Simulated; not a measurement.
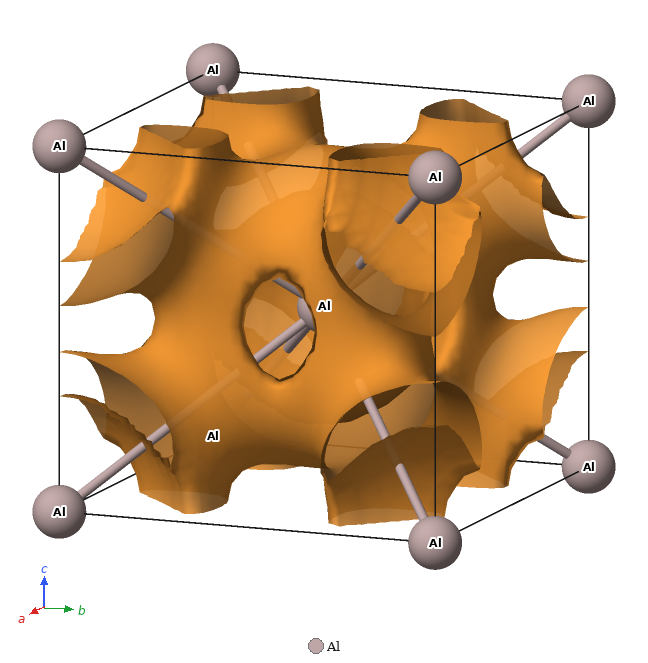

Figure. Al. Isosurface of the electron localisation function at 0.55 (orange), seen slightly off an axis. Core shells and regions of very low density are left out. Sticks mark near contacts.

Space group I4/mmm; computed without spin polarisation.

The calculation used DFT r2SCAN, scalar-relativistic, plane waves, PAW.

**Identify the bonds, lone pairs and shells in this picture.**

The surface consists of one network that runs through the whole crystal, counted in one cell of 2 atoms. Regions shared between cells count once. There are no localised bonds or lone pairs at this value.

Values along some short contacts:
Al–Al (2.79 Å): the ELF peaks at about 0.65 between the atoms.

**Does the calculation make it a metal, or give it a gap?**

It is gapless in this calculation (a metal or semimetal).

Time and hardware: a run of the r2SCAN single point behind this took 22 s of wall time on one thread of AMD EPYC 7R43 (Zen 3), with a peak memory of 0.5 GiB. The host was shared, so the time is rough. The program was a development build.
